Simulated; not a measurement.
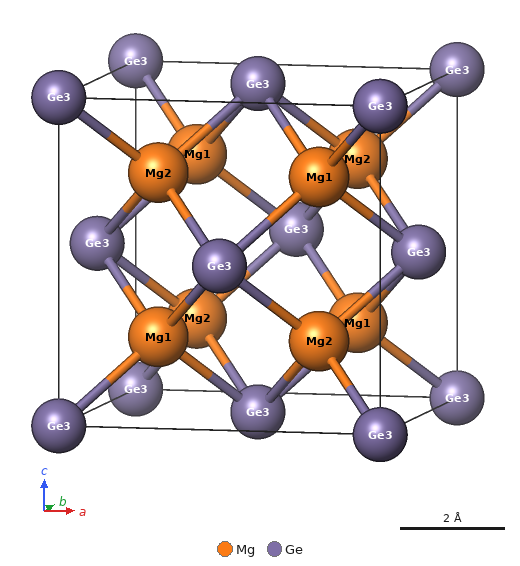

Reference structure: a symmetric starting cell of Mg$_{2}$Ge. Style: ball-and-stick. Shown: the conventional cell (4 times the calculation's cell), slightly off an axis. Lengths and directions refer to the drawn axes.

Method: DFT PBEsol, scalar-relativistic, plane waves, PAW. Settings: plane-wave cutoff 420 eV; k-point mesh 10 × 10 × 10; occupations gaussian; smearing width 0.05 eV; no spin polarisation.

The variant: All lengths are scaled by +1.0 % (volume +3.2 %), the atoms keeping their fractional coordinates. No relaxation follows. The starting cell wasn't computed here and needn't be at equilibrium, so the pressure needn't be due to the change alone.

Input
```yaml
crystal:
  lattice:
    - [0.0, 3.22245261, 3.22245261]
    - [3.22245261, 0.0, 3.22245261]
    - [3.22245261, 3.22245261, 0.0]
  atoms:
    - { symbol: Mg, position: [0.25, 0.25, 0.25] }
    - { symbol: Mg, position: [0.75, 0.75, 0.75] }
    - { symbol: Ge, position: [0.0, 0.0, 0.0] }
basis:
  ecutwfc: 420
kpoints:
  mp_grid: { grid: [10, 10, 10] }
hamiltonian:
  xc: pbesol
scf:
  occupations: { method: gaussian, width: 0.05 }
output:
  forces: true
  stress: true
  eigenvalues: true
```

Command:
```bash
dft run input.yaml --threads 1 --pin off --max-ram 1331MiB --backend cpu --events-out ev --progress --plain --runs-dir out
```

> What does the calculation give for the changed structure?

The pressure is −1.8 GPa (not all of it need come from the change, since the unchanged cell can be under pressure at this level too). All forces vanish by symmetry. Near-neighbour distances before and after: Ge–Mg 2.762 → 2.791 Å. The space group stays Fm-3m (No. 225).

Run time: the PBEsol single point behind this (3 atoms in its input) took 13 s of wall time on one thread (processor not recorded). The program was a development build.
